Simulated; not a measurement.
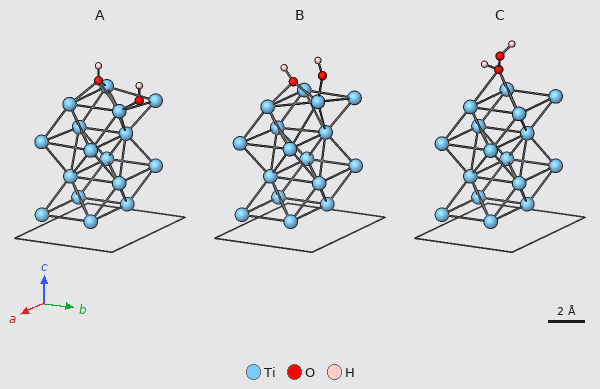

3 geometries from one constrained relaxation of a slab of composition Ti₈HO (cut from the P6_3/mmc phase), in shuffled order. A ball-and-stick model of the cell of the calculation, outlined in the plane, without the vacuum (origin shifted), seen from a free direction.

Case: 1 H2O2 a cell, donor, over a hollow Ti-Ti-Ti site. The slab is the (0 0 1) face of Ti with H2O2 on it. 8 atoms are held fixed.

All numbers below come from DFT PBE+D3(BJ), scalar-relativistic, plane waves, PAW. Settings: plane-wave cutoff 420 eV; k-point mesh 4 × 4 × 1; occupations gaussian; smearing width 0.1 eV; no spin polarisation; dipole correction; atoms relaxed in a fixed cell; force threshold 0.04 eV/Å; at most 100 steps.

Question: Put them in the order of the run, from the start to the converged end.

Answer: C, B, A. They are steps 0, 13, 27, at +8.219 eV per cell of the calculation, +1.483 eV per cell of the calculation relative to the last. The largest move is that of an O atom, 3.44 Å at 57° to the normal (−c side). Largest moves by element: O 3.44 Å, H 3.15 Å, Ti 0.28 Å. The cell doesn't change. Among the contacts that change: O–Ti 5.355 → 2.135 Å, O–Ti 5.173 → 2.136 Å, O–O 1.317 → 3.336 Å, O–Ti 3.642 → 2.137 Å. New near contacts form, among them: O–Ti (3.64 → 2.14 Å), O–Ti (5.17 → 2.14 Å), O–Ti (5.35 → 2.14 Å). Near contacts open, among them: O–O (1.32 → 3.34 Å). Among the angles between lasting bonds that change: Ti–O–H 68.0° → 127.4°, Ti–O–H 80.2° → 127.5°, Ti–O–Ti 62.7° → 86.7°. The energy falls by 8.219 eV per cell of the calculation in 27 geometry steps. The largest force component left free by the constraints goes from 5.4 to 0.011 eV/Å. The run may lie on a higher electronic state than the lowest, so the end point isn't shown to be the ground-state structure.

Limits of the set-up: the periodic images lie only 5.8 Å apart, so the values are limited by the cell's size.

Cost: the PBE+D3(BJ) relaxation behind this (20 atoms in its input) needed 14 min of wall time on 4 threads of Intel Xeon Platinum 8375C (Ice Lake), with a peak memory of 2.4 GiB. Command: `dft run input.yaml --threads 4 --pin off --max-ram 10240MiB --backend cpu --events-out ev --progress --plain --runs-dir out`. The host was shared, so the time is rough. The program was a development build.
